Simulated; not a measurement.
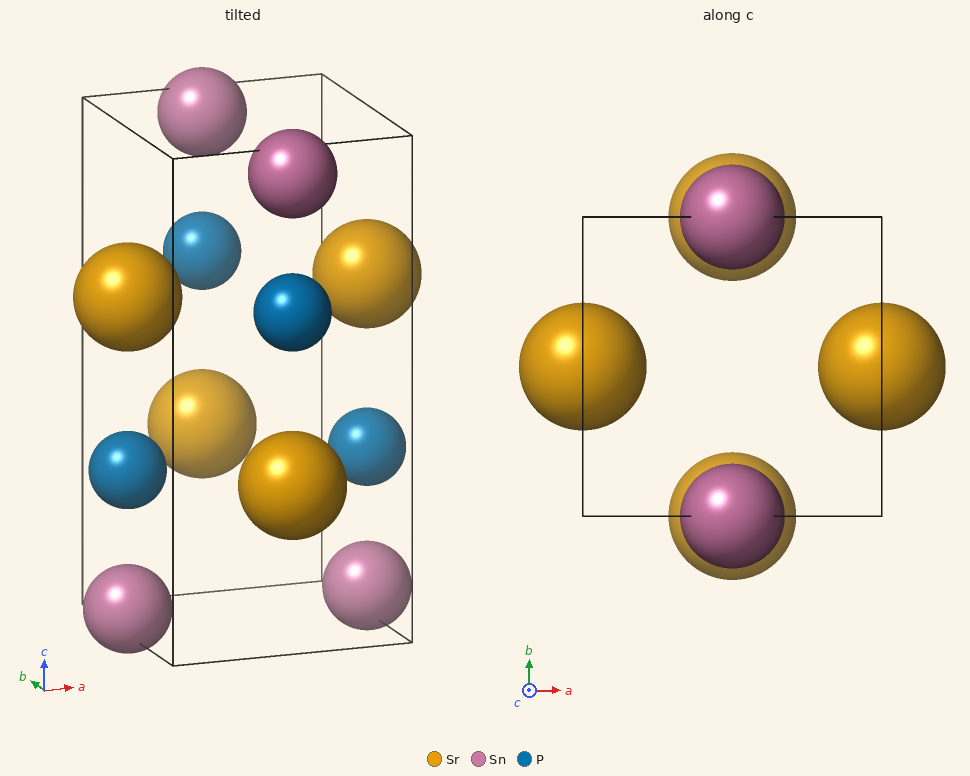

The figure gives a spheres-only picture of the atoms, viewed slightly off an axis and along the c axis. One conventional unit cell is framed, with atoms on its boundary repeated. Cell: a = 4.38 Å, b = 4.38 Å, c = 8.98 Å, α = 90.00°, β = 90.00°, γ = 90.00°.

The cell started as a structure listed in the Materials Project. Earlier steps of the study may have refined or changed the cell and positions. An electronic-structure calculation with the program was run on it.

### Caption:

The material is SrSnP. It is primitive tetragonal, space group P4/nmm (No. 129). One cell contains 2 Sr, 2 Sn, 2 P, 6 atoms in all. Each Sr is bonded to five P in a square pyramidal arrangement at about 3.1 Å. Sn is surrounded by one P at about 2.5 Å. Around each P lie five Sr and one Sn in a distorted octahedral arrangement (about 3.1 Å to Sr, 2.5 Å to Sn).

The calculation used an electronic-structure code, DFT r2SCAN, scalar-relativistic, plane waves, PAW, with wavefunction cutoff 500 eV, the zone sampled with 8×8×4 points, Gaussian smearing of 0.1 eV, no spin polarisation.

### What is the band gap, if any?

No gap: in this calculation bands cross the Fermi level.

### List the Bader charges.

Sr +1.46 e; Sn +0.08 e; P -1.53 e.

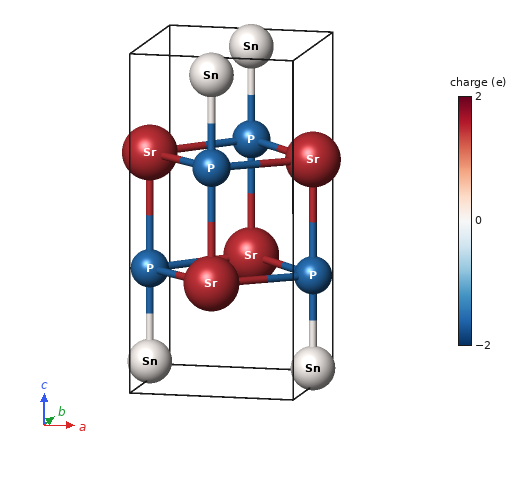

The atoms coloured by those charges. The run's cell of 6 atoms is drawn.

### Can this geometry be taken as optimised?

Yes. All forces vanish to within 0.01 eV/Å. The pressure is 0.0 GPa, close to zero.

Run time: a run of the r2SCAN single point behind this (6 atoms in its input) needed 82 s (wall time) on 2 threads of Arm Neoverse V2, with a peak memory of 1.1 GiB. The command was `dft run input.yaml --threads 2 --pin off --max-ram 5120MiB --backend cpu --events-out ev --progress --plain --runs-dir out`. The host was shared, so the time is rough. The program was a development build.
